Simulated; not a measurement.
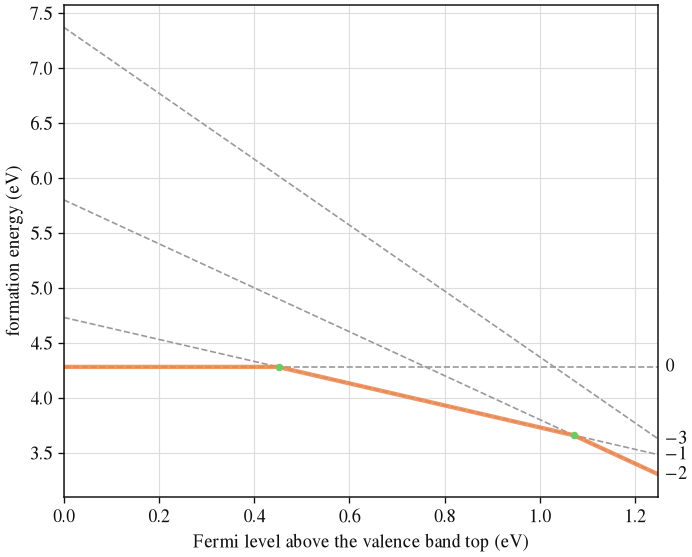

**Figure.** Formation energy of each charge state against the Fermi level for vacancy (removed B) in BP. The thick line follows the lowest charge state; the axis spans the host's computed gap.

The stable charge changes at 0.45 eV (0/−1) and 1.07 eV (−1/−2) above the valence band top. The lowest state is 0 at the valence band top, −1 at mid-gap and −2 at the conduction band bottom, 1.25 eV higher. With the Fermi level at mid-gap the formation energy is 4.1 eV against the elements' standard states.

Computed with an electronic-structure code: charge states of a point defect in a periodic supercell, each relaxed, energies over the elements' standard states with the Fermi level at the host's valence band top, point-charge and potential alignment terms added, no band filling term, levels over that top; plane waves with PAW datasets; energies extrapolated to zero smearing. Level: PBE, allowed.

host atoms in supercell 32; wave cutoff 420 eV; k mesh 2×2×2; occupations Gaussian; smearing width 0.01 eV; k shift (0.5, 0.5, 0.5) (mesh steps); start displacement 0 Å; defect kind vacancy; removed element B; defect place (0, 0, 0) (fraction of the host cell vector); host gap 1.249 eV; static dielectric xx yy zz (9.26, 9.26, 9.26).

The given structure:
```xyz
2
Lattice="0.0000 2.2741 2.2741 2.2741 0.0000 2.2741 2.2741 2.2741 0.0000" Properties=species:S:1:pos:R:3 pbc="T T T"
B     0.0000    0.0000    0.0000
P     1.1370    1.1370    1.1370
```

Caveats: a crossing between the sampled k points may be missed; charged cell in a neutralising background; coarse k mesh; fractional moment from partly filled bands; narrow smearing for a metal; potential alignment in doubt; small supercell; starting moments lost; symmetry that the supercell leaves at the site kept.

Wall time of the runs: PBE single point (32 atoms), 1.7 s; PBE relaxation (4 runs, 31 atoms), 21 to 24 s each. They ran on 4 threads of Arm Neoverse V2. Launch command: `dft run input.yaml --threads 4 --pin off --max-ram 6144MiB --backend cpu --events-out ev --progress --plain --runs-dir out`. This isn't a like-for-like benchmark. The machines were shared, so the times are rough. The program was a development build.
